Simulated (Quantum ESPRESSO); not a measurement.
## Fields calculation of ZrSe2 (part 3 of 3)

The same run, continued: ZrSe2 (3 atoms in the cell); Kohn-Sham DFT of a periodic cell, RPBE, DFT+U, PseudoDojo 0.4.1 SR LDA standard, no spin polarisation (Quantum ESPRESSO 7.5); cutoff 1170.09 eV, 6×6×4 k-mesh, cold smearing of 0.2 eV. The structure derives from an entry of the Crystallography Open Database.

Geometry of the input (Å; fractional positions):
```
3.7980  0.0000  0.0000
-1.8990  3.2892  0.0000
0.0000  0.0000  6.1920
Zr 0.0000  0.0000  0.0000
Se 0.3333  0.6667  0.2500
Se 0.6667  0.3333  0.7500
```

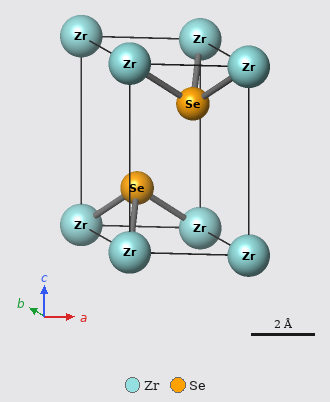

*The structure (ball-and-stick view of the cell of the calculation, seen slightly off an axis). An atom can appear more than once, as a periodic image.*

### What the program printed, continued
```
   -41.4713 -38.0743 -38.0740 -38.0738 -38.0733 -38.0611 -38.0608 -38.0606
   -38.0601 -38.0531 -38.0529 -19.4256 -19.3756 -19.3304  -2.8393  -2.3494
     5.5702   5.8591   6.8468   7.1300   8.4900   8.8296  11.6762  13.0810
    13.1847  13.7539  14.0007  15.4731  15.7033  18.4987  19.3330  19.3448
    20.0992  21.2244

          k = 0.3333 0.3849 0.0000 (  7027 PWs)   bands (ev):

   -41.4686 -38.0743 -38.0740 -38.0738 -38.0729 -38.0611 -38.0609 -38.0606
   -38.0599 -38.0531 -38.0529 -19.4438 -19.3677 -19.3582  -2.5226  -2.3483
     5.4851   6.2687   6.7975   7.0837   7.2654   8.0125  12.3393  12.7474
    13.4515  13.9998  14.1094  16.2283  16.7944  17.7869  18.7582  19.3513
    19.7555  20.5699

          k = 0.3333 0.3849 0.1533 (  7014 PWs)   bands (ev):

   -41.4686 -38.0743 -38.0740 -38.0738 -38.0729 -38.0610 -38.0610 -38.0606
   -38.0599 -38.0531 -38.0529 -19.4439 -19.3677 -19.3581  -2.4570  -2.4120
     5.4968   6.0712   6.7711   7.2865   7.4583   7.8573  12.2684  12.8337
    13.4027  13.9701  14.4359  15.7081  17.1141  17.9771  18.2430  18.6803
    19.8300  21.1090

          k = 0.3333 0.3849-0.3067 (  7038 PWs)   bands (ev):

   -41.4686 -38.0744 -38.0739 -38.0738 -38.0729 -38.0610 -38.0610 -38.0608
   -38.0598 -38.0531 -38.0529 -19.4438 -19.3678 -19.3581  -2.5216  -2.3373
     5.4200   5.8475   6.7929   7.3897   7.5107   8.1732  12.1313  13.0253
    13.1976  14.0064  14.4003  15.6223  16.3924  17.8531  18.2787  19.3872
    19.9904  21.1282

          k = 0.3333 0.3849-0.1533 (  7014 PWs)   bands (ev):

   -41.4686 -38.0743 -38.0739 -38.0738 -38.0729 -38.0611 -38.0609 -38.0607
   -38.0599 -38.0531 -38.0529 -19.4438 -19.3678 -19.3582  -2.5553  -2.3053
     5.4040   5.9825   6.8146   7.2270   7.4219   8.2572  12.1678  12.9027
    13.2775  13.9750  14.1873  15.9738  16.6898  17.2511  18.7945  19.3361
    20.5060  20.9494

          k = 0.3333 0.5774 0.0000 (  7032 PWs)   bands (ev):

   -41.4691 -38.0742 -38.0739 -38.0739 -38.0727 -38.0609 -38.0609 -38.0607
   -38.0600 -38.0530 -38.0530 -19.4115 -19.4115 -19.3627  -2.3440  -2.3439
     5.7131   6.1485   6.1486   7.3308   7.3308   7.6553  12.9005  13.0419
    13.0419  13.6381  13.6382  15.9326  18.0573  18.0573  19.1781  19.9854
    20.2394  20.2394

          k = 0.3333 0.5774 0.1533 (  7041 PWs)   bands (ev):

   -41.4691 -38.0742 -38.0739 -38.0739 -38.0727 -38.0609 -38.0609 -38.0608
   -38.0599 -38.0530 -38.0530 -19.4115 -19.4115 -19.3627  -2.3435  -2.3435
     5.8492   6.0982   6.0982   7.3924   7.4034   7.4034  12.9444  13.0783
    13.0783  13.7799  13.7799  16.4838  17.4048  17.4048  18.7351  19.8893
    19.8893  20.2697

          k = 0.3333 0.5774-0.3067 (  7038 PWs)   bands (ev):

   -41.4690 -38.0743 -38.0739 -38.0739 -38.0727 -38.0609 -38.0609 -38.0609
   -38.0598 -38.0530 -38.0530 -19.4115 -19.4115 -19.3628  -2.3431  -2.3431
     6.0386   6.0526   6.0526   7.0842   7.4714   7.4714  12.9821  13.1084
    13.1084  13.9781  13.9782  16.7583  16.7583  17.3809  18.1699  19.8057
    19.8057  20.4596

          k = 0.3333 0.5774-0.1533 (  7041 PWs)   bands (ev):

   -41.4691 -38.0742 -38.0739 -38.0739 -38.0727 -38.0609 -38.0609 -38.0608
   -38.0599 -38.0530 -38.0530 -19.4115 -19.4115 -19.3627  -2.3435  -2.3435
     5.8492   6.0982   6.0982   7.3924   7.4034   7.4034  12.9444  13.0783
    13.0783  13.7799  13.7799  16.4838  17.4048  17.4048  18.7351  19.8893
    19.8893  20.2697

          k = 0.3333-0.3849 0.0000 (  7027 PWs)   bands (ev):

   -41.4686 -38.0743 -38.0740 -38.0738 -38.0729 -38.0611 -38.0609 -38.0606
   -38.0599 -38.0531 -38.0529 -19.4438 -19.3677 -19.3582  -2.5226  -2.3483
     5.4851   6.2687   6.7975   7.0837   7.2654   8.0125  12.3393  12.7474
    13.4515  13.9997  14.1094  16.2283  16.7944  17.7869  18.7582  19.3513
    19.7555  20.5699

          k = 0.3333-0.3849 0.1533 (  7014 PWs)   bands (ev):

   -41.4686 -38.0743 -38.0739 -38.0738 -38.0729 -38.0611 -38.0609 -38.0607
   -38.0599 -38.0531 -38.0529 -19.4438 -19.3678 -19.3582  -2.5553  -2.3053
     5.4040   5.9825   6.8146   7.2269   7.4219   8.2572  12.1678  12.9027
    13.2775  13.9749  14.1873  15.9738  16.6898  17.2511  18.7945  19.3361
    20.5060  20.9494

          k = 0.3333-0.3849-0.3067 (  7038 PWs)   bands (ev):

   -41.4686 -38.0744 -38.0739 -38.0738 -38.0729 -38.0610 -38.0610 -38.0608
   -38.0598 -38.0531 -38.0529 -19.4438 -19.3678 -19.3581  -2.5216  -2.3373
     5.4200   5.8475   6.7929   7.3897   7.5107   8.1732  12.1313  13.0252
    13.1976  14.0064  14.4003  15.6223  16.3924  17.8531  18.2787  19.3872
    19.9904  21.1282

          k = 0.3333-0.3849-0.1533 (  7014 PWs)   bands (ev):

   -41.4686 -38.0743 -38.0740 -38.0738 -38.0729 -38.0610 -38.0610 -38.0606
   -38.0599 -38.0531 -38.0529 -19.4439 -19.3677 -19.3581  -2.4570  -2.4120
     5.4968   6.0712   6.7711   7.2865   7.4583   7.8573  12.2684  12.8336
    13.4027  13.9701  14.4359  15.7081  17.1141  17.9771  18.2430  18.6803
    19.8300  21.1090

          k = 0.3333-0.1925 0.0000 (  7020 PWs)   bands (ev):

   -41.4713 -38.0743 -38.0741 -38.0738 -38.0733 -38.0611 -38.0609 -38.0605
   -38.0600 -38.0531 -38.0529 -19.4257 -19.3755 -19.3305  -2.8541  -2.3454
     5.8256   6.3050   6.5160   6.9364   8.3067   8.3530  11.7157  13.1918
    13.4706  13.8353  14.2034  15.8999  16.5654  17.7616  18.8583  19.1697
    19.6473  20.5741

          k = 0.3333-0.1925 0.1533 (  7026 PWs)   bands (ev):

   -41.4713 -38.0743 -38.0740 -38.0738 -38.0733 -38.0610 -38.0608 -38.0606
   -38.0601 -38.0531 -38.0529 -19.4256 -19.3756 -19.3304  -2.8393  -2.3494
     5.5702   5.8591   6.8469   7.1300   8.4900   8.8296  11.6762  13.0809
    13.1847  13.7538  14.0007  15.4731  15.7033  18.4987  19.3330  19.3448
    20.0992  21.2244

          k = 0.3333-0.1925-0.3067 (  7024 PWs)   bands (ev):

   -41.4713 -38.0743 -38.0741 -38.0738 -38.0733 -38.0610 -38.0609 -38.0607
   -38.0600 -38.0531 -38.0529 -19.4256 -19.3756 -19.3304  -2.7214  -2.4786
     5.6202   5.7431   6.8560   7.5319   8.4420   8.4657  11.6591  13.0632
    13.1843  13.9056  14.0506  15.3083  15.9922  17.7391  19.3958  19.9036
    20.2660  21.2875

          k = 0.3333-0.1925-0.1533 (  7026 PWs)   bands (ev):

   -41.4713 -38.0744 -38.0741 -38.0738 -38.0733 -38.0611 -38.0610 -38.0606
   -38.0600 -38.0531 -38.0529 -19.4257 -19.3755 -19.3304  -2.7463  -2.4643
     5.8710   5.9752   6.9478   7.1709   7.9522   8.2815  11.6939  13.2868
    13.2944  14.1103  14.2703  15.4144  17.0722  17.6584  18.8340  19.2647
    19.4124  20.7288

          k = 0.3333 0.0000 0.0000 (  7039 PWs)   bands (ev):

   -41.4737 -38.0742 -38.0741 -38.0739 -38.0735 -38.0609 -38.0609 -38.0606
   -38.0602 -38.0530 -38.0530 -19.3969 -19.3810 -19.3324  -3.0062  -2.3404
     5.9893   6.4059   6.4356   7.1667   7.8606   8.9351  12.3752  12.7491
    12.9882  13.5727  14.0111  17.0739  17.4558  17.4685  18.0436  18.6728
    19.0957  21.2964

          k = 0.3333 0.0000 0.1533 (  7029 PWs)   bands (ev):

   -41.4737 -38.0742 -38.0741 -38.0739 -38.0735 -38.0609 -38.0608 -38.0606
   -38.0602 -38.0531 -38.0530 -19.3968 -19.3811 -19.3324  -2.9297  -2.4266
     5.8284   6.1675   6.7403   7.4462   7.9547   8.7442  12.4208  12.6550
    13.0461  13.4064  13.9389  16.8018  17.3364  17.5050  18.0750  18.9949
    19.7601  20.3459

          k = 0.3333 0.0000-0.3067 (  7028 PWs)   bands (ev):

   -41.4737 -38.0742 -38.0741 -38.0739 -38.0735 -38.0608 -38.0608 -38.0608
   -38.0602 -38.0531 -38.0530 -19.3967 -19.3811 -19.3324  -2.8080  -2.5581
     5.7576   5.9935   6.9336   7.8105   7.9552   8.5440  12.3991  12.5835
    13.0162  13.2391  13.9837  16.8039  17.2477  17.6771  18.0430  18.6844
    19.5952  21.2231

          k = 0.3333 0.0000-0.1533 (  7029 PWs)   bands (ev):

   -41.4737 -38.0742 -38.0741 -38.0739 -38.0735 -38.0609 -38.0608 -38.0606
   -38.0602 -38.0531 -38.0530 -19.3968 -19.3811 -19.3324  -2.9297  -2.4267
     5.8285   6.1675   6.7403   7.4462   7.9547   8.7442  12.4208  12.6550
    13.0461  13.4064  13.9389  16.8018  17.3364  17.5050  18.0750  18.9949
    19.7601  20.3459

          k =-0.5000-0.2887 0.0000 (  7020 PWs)   bands (ev):

   -41.4658 -38.0745 -38.0740 -38.0737 -38.0729 -38.0613 -38.0610 -38.0605
   -38.0598 -38.0532 -38.0528 -19.4674 -19.3667 -19.3397  -2.5251  -2.3516
     5.1383   6.4055   6.9808   7.1589   7.3502   8.0582  11.5722  13.2728
    13.5987  14.2247  14.6773  15.1665  16.4676  17.9014  17.9724  19.0711
    19.7880  21.1526

          k =-0.5000-0.2887 0.1533 (  7014 PWs)   bands (ev):

   -41.4658 -38.0745 -38.0739 -38.0737 -38.0729 -38.0612 -38.0610 -38.0605
   -38.0598 -38.0532 -38.0528 -19.4674 -19.3668 -19.3397  -2.5727  -2.2907
     5.1036   6.0365   6.8970   7.0705   8.0341   8.2054  11.5399  13.1865
    13.6658  14.3089  14.4698  14.7926  15.9256  17.7509  18.5469  18.8656
    20.1144  22.4062

          k =-0.5000-0.2887-0.3067 (  7020 PWs)   bands (ev):

   -41.4658 -38.0745 -38.0739 -38.0737 -38.0729 -38.0611 -38.0611 -38.0607
   -38.0597 -38.0532 -38.0528 -19.4673 -19.3668 -19.3397  -2.6049  -2.2453
     5.0706   5.7879   6.8275   7.1120   8.3417   8.4897  11.4834  13.0828
    13.7052  14.3167  14.3692  14.6434  15.6510  16.6248  19.2181  20.0612
    20.2434  22.3294

          k =-0.5000-0.0962 0.0000 (  7027 PWs)   bands (ev):

   -41.4686 -38.0743 -38.0740 -38.0738 -38.0729 -38.0611 -38.0609 -38.0606
   -38.0599 -38.0531 -38.0529 -19.4438 -19.3677 -19.3582  -2.5226  -2.3483
     5.4851   6.2687   6.7975   7.0837   7.2654   8.0125  12.3393  12.7474
    13.4515  13.9998  14.1094  16.2283  16.7944  17.7869  18.7582  19.3513
    19.7555  20.5699

          k =-0.5000-0.0962 0.1533 (  7014 PWs)   bands (ev):

   -41.4686 -38.0743 -38.0739 -38.0738 -38.0729 -38.0611 -38.0609 -38.0607
   -38.0599 -38.0531 -38.0529 -19.4438 -19.3678 -19.3582  -2.5553  -2.3053
     5.4040   5.9825   6.8146   7.2270   7.4219   8.2572  12.1678  12.9027
    13.2775  13.9750  14.1873  15.9738  16.6898  17.2511  18.7945  19.3361
    20.5060  20.9494

          k =-0.5000-0.0962-0.3067 (  7038 PWs)   bands (ev):

   -41.4686 -38.0744 -38.0739 -38.0738 -38.0729 -38.0610 -38.0610 -38.0608
   -38.0598 -38.0531 -38.0529 -19.4438 -19.3678 -19.3581  -2.5216  -2.3373
     5.4200   5.8475   6.7928   7.3897   7.5107   8.1732  12.1313  13.0253
    13.1976  14.0064  14.4003  15.6223  16.3924  17.8531  18.2787  19.3872
    19.9904  21.1282

          k =-0.5000-0.0962-0.1533 (  7014 PWs)   bands (ev):

   -41.4686 -38.0743 -38.0740 -38.0738 -38.0729 -38.0610 -38.0610 -38.0606
   -38.0599 -38.0531 -38.0529 -19.4439 -19.3677 -19.3581  -2.4570  -2.4120
     5.4968   6.0712   6.7711   7.2865   7.4583   7.8573  12.2684  12.8337
    13.4027  13.9701  14.4359  15.7081  17.1141  17.9771  18.2430  18.6803
    19.8300  21.1090

          k =-0.5000 0.0962 0.0000 (  7027 PWs)   bands (ev):

   -41.4686 -38.0743 -38.0740 -38.0738 -38.0729 -38.0611 -38.0609 -38.0606
   -38.0599 -38.0531 -38.0529 -19.4438 -19.3677 -19.3582  -2.5226  -2.3483
     5.4851   6.2687   6.7975   7.0837   7.2654   8.0125  12.3393  12.7474
    13.4515  13.9997  14.1095  16.2283  16.7944  17.7869  18.7582  19.3513
    19.7555  20.5699

          k =-0.5000 0.0962 0.1533 (  7014 PWs)   bands (ev):

   -41.4686 -38.0743 -38.0740 -38.0738 -38.0729 -38.0610 -38.0610 -38.0606
   -38.0599 -38.0531 -38.0529 -19.4439 -19.3677 -19.3581  -2.4570  -2.4120
     5.4968   6.0712   6.7711   7.2865   7.4583   7.8573  12.2684  12.8337
    13.4027  13.9701  14.4359  15.7081  17.1141  17.9771  18.2430  18.6803
    19.8300  21.1090

          k =-0.5000 0.0962-0.3067 (  7038 PWs)   bands (ev):

   -41.4686 -38.0744 -38.0739 -38.0738 -38.0729 -38.0610 -38.0610 -38.0608
   -38.0598 -38.0531 -38.0529 -19.4438 -19.3678 -19.3581  -2.5216  -2.3373
     5.4200   5.8475   6.7929   7.3897   7.5107   8.1732  12.1313  13.0253
    13.1976  14.0064  14.4003  15.6223  16.3924  17.8531  18.2787  19.3872
    19.9904  21.1282

          k =-0.5000 0.0962-0.1533 (  7014 PWs)   bands (ev):

   -41.4686 -38.0743 -38.0739 -38.0738 -38.0729 -38.0611 -38.0609 -38.0607
   -38.0599 -38.0531 -38.0529 -19.4438 -19.3678 -19.3582  -2.5553  -2.3053
     5.4040   5.9825   6.8146   7.2269   7.4219   8.2572  12.1678  12.9027
    13.2775  13.9749  14.1873  15.9738  16.6898  17.2511  18.7945  19.3361
    20.5060  20.9494

          k =-0.5000-0.8660 0.0000 (  7020 PWs)   bands (ev):

   -41.4658 -38.0745 -38.0740 -38.0737 -38.0729 -38.0613 -38.0610 -38.0605
   -38.0598 -38.0532 -38.0528 -19.4674 -19.3667 -19.3397  -2.5252  -2.3516
     5.1383   6.4055   6.9808   7.1589   7.3502   8.0582  11.5723  13.2728
    13.5988  14.2246  14.6773  15.1665  16.4676  17.9014  17.9724  19.0711
    19.7880  21.1526

          k =-0.5000-0.8660 0.1533 (  7014 PWs)   bands (ev):

   -41.4658 -38.0745 -38.0739 -38.0737 -38.0729 -38.0612 -38.0610 -38.0605
   -38.0598 -38.0532 -38.0528 -19.4674 -19.3668 -19.3397  -2.5727  -2.2907
     5.1036   6.0365   6.8970   7.0704   8.0340   8.2054  11.5399  13.1865
    13.6658  14.3089  14.4698  14.7926  15.9256  17.7509  18.5469  18.8656
    20.1144  22.4062

          k =-0.5000-0.8660-0.3067 (  7020 PWs)   bands (ev):

   -41.4658 -38.0745 -38.0739 -38.0737 -38.0729 -38.0611 -38.0611 -38.0607
   -38.0597 -38.0532 -38.0528 -19.4673 -19.3668 -19.3397  -2.6049  -2.2453
     5.0706   5.7879   6.8275   7.1120   8.3417   8.4897  11.4834  13.0828
    13.7053  14.3167  14.3692  14.6434  15.6510  16.6248  19.2181  20.0612
    20.2434  22.3294

     the Fermi energy is    10.6174 ev

!    total energy              =    -587.75608493 Ry
     estimated scf accuracy    <          9.0E-11 Ry
     smearing contrib. (-TS)   =       0.00000000 Ry
     internal energy E=F+TS    =    -587.75608493 Ry

     The total energy is F=E-TS. E is the sum of the following terms:
     one-electron contribution =    -325.44144812 Ry
     hartree contribution      =     172.49264767 Ry
     xc contribution           =    -117.45266320 Ry
     ewald contribution        =    -317.75679400 Ry
     Hubbard energy            =       0.40217273 Ry

     convergence has been achieved in  15 iterations

     Forces acting on atoms (cartesian axes, Ry/au):

     atom    1 type  1   force =     0.00000000   -0.00000001    0.00000005
     atom    2 type  2   force =     0.00000765    0.00000717    0.03801273
     atom    3 type  2   force =    -0.00000765   -0.00000717   -0.03801278

     Total force =     0.053758     Total SCF correction =     0.000036

     Computing stress (Cartesian axis) and pressure

          total   stress  (Ry/bohr**3)                   (kbar)     P=      115.94
   0.00084995   0.00000000   0.00000000          125.03        0.00        0.00
   0.00000000   0.00084995   0.00000000            0.00      125.03        0.00
   0.00000000   0.00000000   0.00066451            0.00        0.00       97.75

=------------------------------------------------------------------------------=
   JOB DONE.
=------------------------------------------------------------------------------=
```

### File pp_potential.out
```
This program is part of the open-source Quantum ESPRESSO suite
     for quantum simulation of materials; please cite
         "P. Giannozzi et al., J. Phys.:Condens. Matter 21 395502 (2009);
         "P. Giannozzi et al., J. Phys.:Condens. Matter 29 465901 (2017);
         "P. Giannozzi et al., J. Chem. Phys. 152 154105 (2020);
          URL
     in publications or presentations arising from this work. More details at

     ./tmp/pwscf.save/

     IMPORTANT: XC functional enforced from input :
     Exchange-correlation= RPBE
                           (   1   4  44   4   0   0   0)
     Any further DFT definition will be discarded
     Please, verify this is what you really want

     G-vector sticks info
     --------------------
     sticks:   dense  smooth     PW     G-vecs:    dense   smooth      PW
     Sum        1225    1225    367                56217    56217    9343

     Using Slab Decomposition

     Calling punch_plot, plot_num =  11
     Writing data to file  potential.dat
     Reading data from file  potential.dat

     Writing data to be plotted to file potential.cube
     Plot Type: 3D                     Output format: Gaussian cube

=------------------------------------------------------------------------------=
   JOB DONE.
=------------------------------------------------------------------------------=
```

### File pp_elf.out
```
This program is part of the open-source Quantum ESPRESSO suite
     for quantum simulation of materials; please cite
         "P. Giannozzi et al., J. Phys.:Condens. Matter 21 395502 (2009);
         "P. Giannozzi et al., J. Phys.:Condens. Matter 29 465901 (2017);
         "P. Giannozzi et al., J. Chem. Phys. 152 154105 (2020);
          URL
     in publications or presentations arising from this work. More details at

     ./tmp/pwscf.save/

     IMPORTANT: XC functional enforced from input :
     Exchange-correlation= RPBE
                           (   1   4  44   4   0   0   0)
     Any further DFT definition will be discarded
     Please, verify this is what you really want

     G-vector sticks info
     --------------------
     sticks:   dense  smooth     PW     G-vecs:    dense   smooth      PW
     Sum        1225    1225    367                56217    56217    9343

     Using Slab Decomposition

     Calling punch_plot, plot_num =   8
     Message from routine do_elf_kin:
     elf/kin + US not fully implemented
     Writing data to file  elf.dat
     Reading data from file  elf.dat

     Writing data to be plotted to file elf.cube
     Plot Type: 3D                     Output format: Gaussian cube

=------------------------------------------------------------------------------=
   JOB DONE.
=------------------------------------------------------------------------------=
```

### Key numbers

```json
{"quantity": "outcome", "value": "converged"}
{"quantity": "space group (tolerance 0.01 Å)", "value": "P-3m1 (164)"}
{"quantity": "electrons treated", "value": "44"}
{"quantity": "free energy", "value": "−7996.8289 eV"}
{"quantity": "Fermi energy", "value": "10.617 eV"}
{"quantity": "gap on the k-point mesh", "value": "1.93 eV"}
{"quantity": "pressure", "value": "11.59 GPa"}
{"quantity": "largest force (length of the vector)", "value": "0.977 eV/Å"}
{"quantity": "hardware", "value": "1 thread of Intel Xeon @ 2.60GHz (Ice Lake), 24 GiB of memory available, shared host"}
{"quantity": "wall time", "value": "7.8 min"}
{"quantity": "peak memory", "value": "0.41 GiB"}
```

### Notes

Settings noted for this run: diagonalization set to rmm-paro; nosym set to true. Further notes kept with the run: potentials made for another functional. Points of doubt noted for this run: potentials made for another functional. The cell is under a pressure of 11.6 GPa at this level, so it is not at its volume of zero pressure.
